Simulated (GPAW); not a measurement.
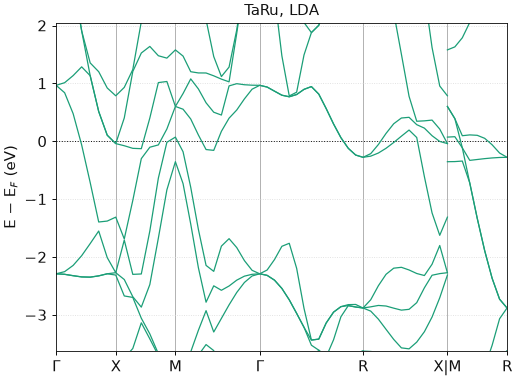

Band structure. Energies are counted from the Fermi level.

What lattice type does the k path imply?

A simple cubic lattice: the path Γ–X–M–Γ–R–X|M–R runs through the special points of its Brillouin zone.

The material is CsCl-type TaRu, space group Pm-3m, 2 atoms in the cell; cubic a = 3.187 Å.

Method: LDA, the program's PAW data sets (release 1.2.1) made for this functional, no spin polarisation, no spin-orbit coupling, 8×8×8 k mesh, 600 eV cutoff, Fermi-Dirac smearing of 0.05 eV (GPAW).

Does this material conduct, going by its bands?

A metal: bands cross the Fermi level along this path.

Which levels at M lie nearest to the Fermi level?

At M the nearest levels lie 0.35 eV below and 0.07 eV above the Fermi level.

Spin-orbit coupling is left out, which matters for Ta. The cell is at −16 GPa in this functional. Bands are joined in order of energy, so crossings between the computed points show as kinks or gaps.

Run time: the LDA band structure behind this (2 atoms in its input) took 30 s (wall time) on one thread of Arm Neoverse V2. The host was shared with other jobs.
